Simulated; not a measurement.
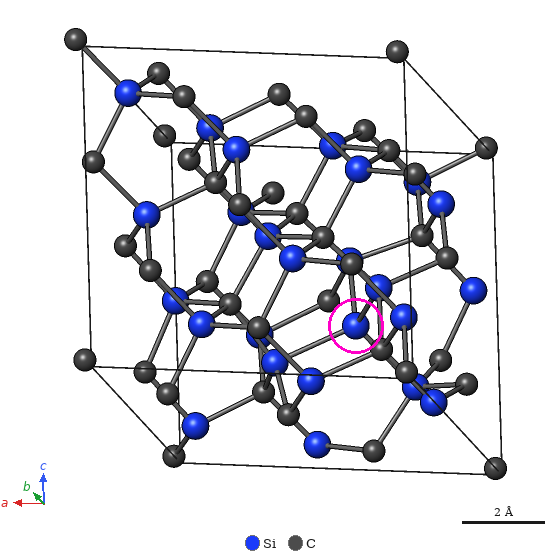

An orthographic ball-and-stick view of the structure, from a general direction. Lines trace the edges of the supercell. The host is SiC, in a cell of 48 sites, and the cell carries a charge of +1. A ring marks the defect's site.

### How does this supercell depart from the perfect host?

Silicon on a carbon site (an antisite). It is bonded to four Si in a tetrahedral arrangement at about 2.2 Å.

Calculation details: DFT PBE, scalar-relativistic, plane waves, PAW; plane-wave cutoff 420 eV, a 2×2×2 grid in reciprocal space, Gaussian smearing of 0.01 eV, collinear spins.

### Is the defect magnetic?

Yes, a net moment of 1.0 μB per cell in this solution.

The atoms were relaxed in the host's cell with DFT PBE, scalar-relativistic, plane waves, PAW.

Cost: a run of the PBE relaxation behind this (48 atoms in its input) took 82 s on 4 threads of Arm Neoverse V1, with a peak memory of 1.6 GiB. The machine was shared with other jobs. The program was a development build.
